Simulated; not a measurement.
Given this structure:

```
Sn O
1.0
     3.80799    0.00000    0.00000
     0.00000    3.80799    0.00000
     0.00000    0.00000    9.72292
Sn O
4 4
Cartesian
  1.9040 0.0000 8.4768
  1.9040 0.0000 3.5403
  0.0000 1.9040 1.2462
  0.0000 1.9040 6.1826
  0.0000 0.0000 2.3926
  0.0000 0.0000 7.3303
  1.9040 1.9040 7.3303
  1.9040 1.9040 2.3926
```

Give a crystallographic description of this input.

Answer. The structure is one of SnO. Its lattice is primitive tetragonal, its space group P4/nmm (No. 129). Counting shared atoms by their share gives 4 Sn, 4 O, or 8 atoms. About every Sn there are four O at 2.22 Å. Each O is bonded to four Sn in a distorted tetrahedral arrangement at 2.22 Å. The contacts within bonding distance build SnO layers parallel to (001).

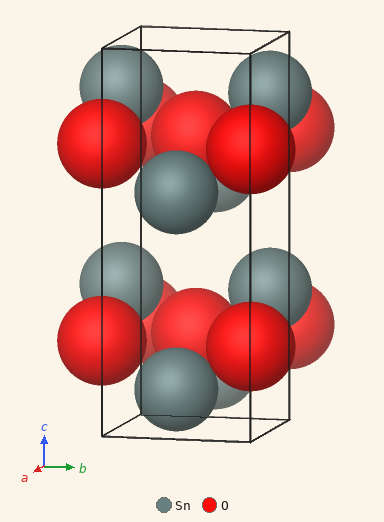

Shown here is a space-filling view of the crystal, taken slightly off an axis. The box is the conventional unit cell; atoms on or close to its faces, edges and corners are drawn wherever they repeat. Colours: tin teal, oxygen red.

The cell started as a structure listed in the Materials Project. The crystal was then opened or pressed together across a cut. A calculation with the program used it as input.

Timing: the r2SCAN single point behind this (8 atoms in its input) took 8.9 s of wall time on 2 threads of AMD EPYC 9R45 (Zen 5), with a peak memory of 0.94 GiB. Command: `dft run input.yaml --threads 2 --pin off --max-ram 5120MiB --backend cpu --events-out ev --progress --plain --runs-dir out`. The host was shared, so the time is rough. The program was a development build.
